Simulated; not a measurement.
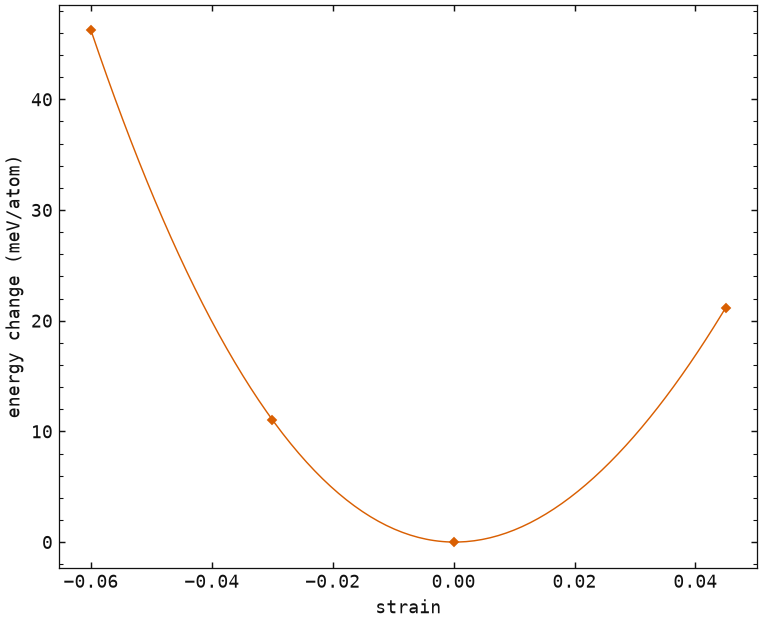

The picture above shows the energy change against strain.

How it was computed, with an electronic-structure code: homogeneous strain of a crystal along one Voigt pattern with engineering shear, fractional coordinates fixed, by plane-wave density functional theory with PAW datasets, free energies less that of the undisturbed cell, pressure positive in compression; scalar-relativistic. Level: r2SCAN, no spin polarisation.

**For which of these solids was it computed?**
A. Rh, Fm-3m (No. 225), 13.7 Å³/atom, strain pattern [1, 0, 0, 0, 0, 0]
B. Ti, P6_3/mmc (No. 194), 17.3 Å³/atom, strain pattern [1, 0, 0, 0, 0, 0]
C. Ag, Fm-3m (No. 225), 17.1 Å³/atom, strain pattern [0, 1, 0, 0, 0, 0]

B, Ti: energy change from 0.00 meV/atom to 46.22 meV/atom. The others give: Ag, energy change from −0.78 meV/atom to 6.03 meV/atom; Rh, energy change from 0 meV/atom to 236 meV/atom.

For Ag, limits of the calculation: reference crystal is not relaxed.

Cost: 20 of the runs behind this (r2SCAN single point) took 11 s to 2.4 min of wall time each (median 37 s), on one thread of AMD EPYC 7R43 (Zen 3) or Intel Xeon at 2.5 GHz (Skylake/Cascade Lake). The hosts were shared, and the program was a development build.
